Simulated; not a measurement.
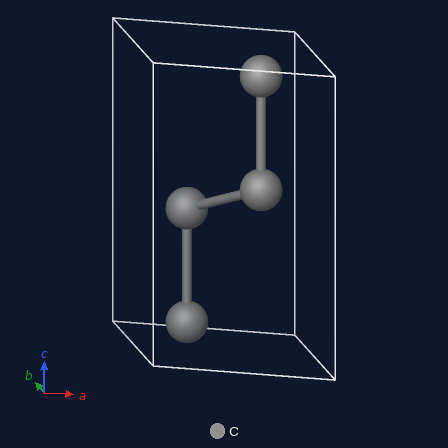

System: C, space group P6_3/mmc (No. 194). The picture shows the conventional cell.

The given structure:
```xyz
4
Lattice="2.5221 0.0000 0.0000 -1.2611 2.1842 0.0000 0.0000 0.0000 4.1186" Properties=species:S:1:pos:R:3 pbc="T T T"
C     1.2611    0.7281    3.8612
C     0.0000    1.4561    1.8019
C     1.2611    0.7281    2.3167
C     0.0000    1.4561    0.2574
```

Method: all-electron LAPW DFT, no spin polarisation; energies at scaled volumes of the given cell, shape and fractions fixed, counted from the fit's minimum, third-order Birch-Murnaghan fit. Level: PBEsol.

- k mesh: 12×12×7
- occupations: Fermi–Dirac
- smearing width: 0.05 eV
- potentials: all electron LAPW, scalar relativistic
- program settings: basis error eV/atom 0.001

Predict the energy and pressure against volume. The volume takes the values 5.3318, 5.4452, 5.5587, 5.6721, 5.7856, 5.8990, 6.0124 Å³/atom.

A third-order Birch–Murnaghan fit gives V0 = 5.63 Å³/atom, B0 = 451 GPa and B′ = 3.7. The energy is 24.16 meV/atom at volume 5.3318 Å³/atom and 33.02 meV/atom at 6.0124 Å³/atom; the lowest computed point is at volume 5.6721 Å³/atom (0.44 meV/atom). The pressure falls from 27.09 GPa at volume 5.3318 Å³/atom to −26.26 GPa at 6.0124 Å³/atom, and changes sign near 5.63 Å³/atom.

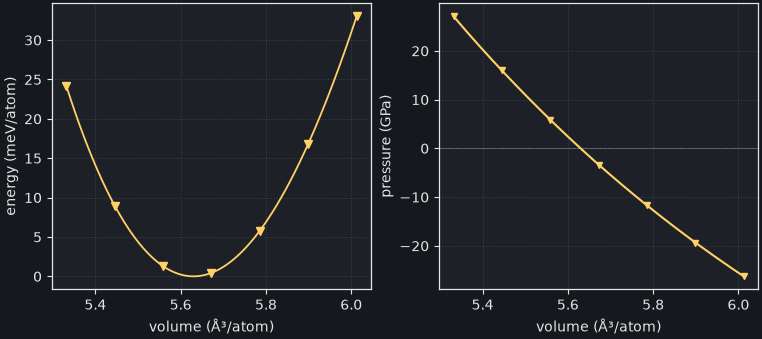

Note: the atomic fractions, and in a volume scan the shape, are frozen while scaling, which makes layered, chain and framework solids too stiff.

Run time: the PBEsol equation of state behind this (4 atoms in its input) took 42 s of wall time on 2 threads of Arm Neoverse V2. The host was shared with other jobs. The program was a development build.
